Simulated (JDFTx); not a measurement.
## Energy of TiSi along an even scaling of the cell

System: TiSi (Amm2, 2 atoms in the cell).
Method: Kohn-Sham DFT of a periodic cell, PBEsol, PseudoDojo-SR-PBEsol-0.4.1-standard, no spin polarisation (JDFTx 1.7.0 (patched build)).

The 7 runs differ only in the geometry, by an even scaling of the cell at fixed fractional positions. The structure derives from a Materials Project entry.

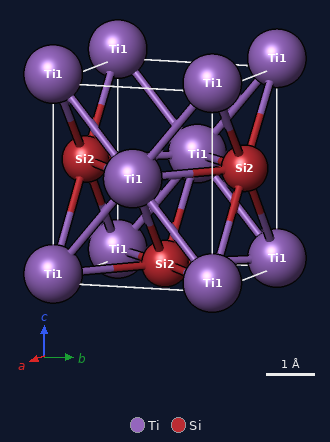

Figure 1. The structure of run 4 (ball-and-stick view of the cell 2 times as large as that of the calculation, set on its symmetry axes, seen slightly off an axis; atoms are numbered from 1 in the order of the input). An atom can appear more than once, as a periodic image.

## Input of run 4
```
lattice \
    7.1789731714     0.0000000000     0.0000000000 \
    0.0000000000     3.4141625202    -3.4141625202 \
    0.0000000000     4.0430331388     4.0430331388
coords-type Lattice
ion Ti     0.0000000000     0.0448360000     0.0448360000 1
ion Si     0.5000000000     0.5566640000     0.5566640000 1

ion-species pseudo/Ti.upf
ion-species pseudo/Si.upf
elec-cutoff 42 336
elec-ex-corr gga-PBEsol
kpoint-folding 7 10 10
elec-smearing Fermi 0.0018374661
elec-n-bands 14
electronic-SCF nIterations 100 energyDiffThreshold 1e-09
electronic-minimize nIterations 30 energyDiffThreshold 1e-7
forces-output-coords Cartesian

dump-name run.$VAR
dump End Ecomponents EigStats BandEigs Kpoints Forces Stress
```

Command:
```bash
jdftx -c 1 -i TiSi.in -o TiSi.out
```

Lattice vectors (Å) and fractional positions of run 4:
```
   3.798949    0.000000    0.000000
   0.000000    1.806697    2.139481
   0.000000   -1.806697    2.139481
Ti  0.000000  0.044836  0.044836
Si  0.500000  0.556664  0.556664
```

Run 3 differs from it as follows:
```diff
-    7.1789731714     0.0000000000     0.0000000000 \
-    0.0000000000     3.4141625202    -3.4141625202 \
-    0.0000000000     4.0430331388     4.0430331388
+    7.1307906916     0.0000000000     0.0000000000 \
+    0.0000000000     3.3912479873    -3.3912479873 \
+    0.0000000000     4.0158978707     4.0158978707
```

## Results, with one run withheld

```tsv
run	volume per atom (Å³)	free energy per atom, from the lowest run given (meV)	pressure (GPa)
1	13.803	5.24	4.53
2	14.097	0.00	1.21
3	14.391	?	?
4	14.684	6.36	−4.51
5	14.978	16.91	−6.96
6	15.272	31.71	−9.17
7	15.566	50.35	−11.15
```

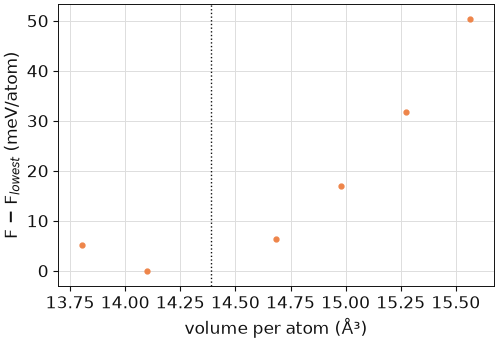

Figure 2. Free energy per atom of the runs given; the dotted line marks run 3.

Estimate the energy of run 3 from the others.

A cubic polynomial in V^(−2/3) (the Birch–Murnaghan form), fitted to the 6 runs given, misses them by at most 0.01 meV per atom. With x = V^(−2/3) − 0.16656 Å⁻², it reads F = 7.148 − 3914.7 x + 5.0463e+05 x² + 76515 x³ (meV per atom). At run 3 it gives 0.57 meV per atom, and the run itself gives 0.56. The slope of the fit gives a pressure −dF/dV of −1.79 GPa there, and the run prints −1.79 GPa. The fit has its minimum at 14.212 Å³ per atom, where V d²F/dV² gives 147 GPa. Cell shape and fractional positions are held, so this is the stiffness under even scaling; the relaxed bulk modulus wasn't computed.

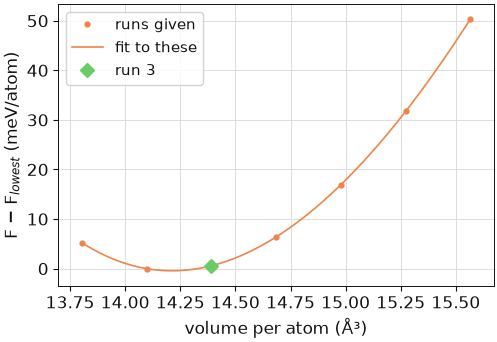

Figure 3. The fit and the withheld run.

## Some lines of the output (run 3)
```
[...]
unit cell volume = 194.227
     Etot =      -62.2979528442931212
        F =      -62.2982706406249491
	HOMO-LUMO gap: +0.000546
	Optical gap  : +0.014062 at state 81 ( [ +0.285714 +0.200000 -0.400000 ] spin 0 )
```

Cost: 7 timed runs behind this (PBEsol equation of state; inputs of 2 atoms) took 1.7 to 1.9 min of wall time each (median 1.8 min), on one thread of Intel Xeon 6975P-C (Granite Rapids). The hosts were shared with other jobs.
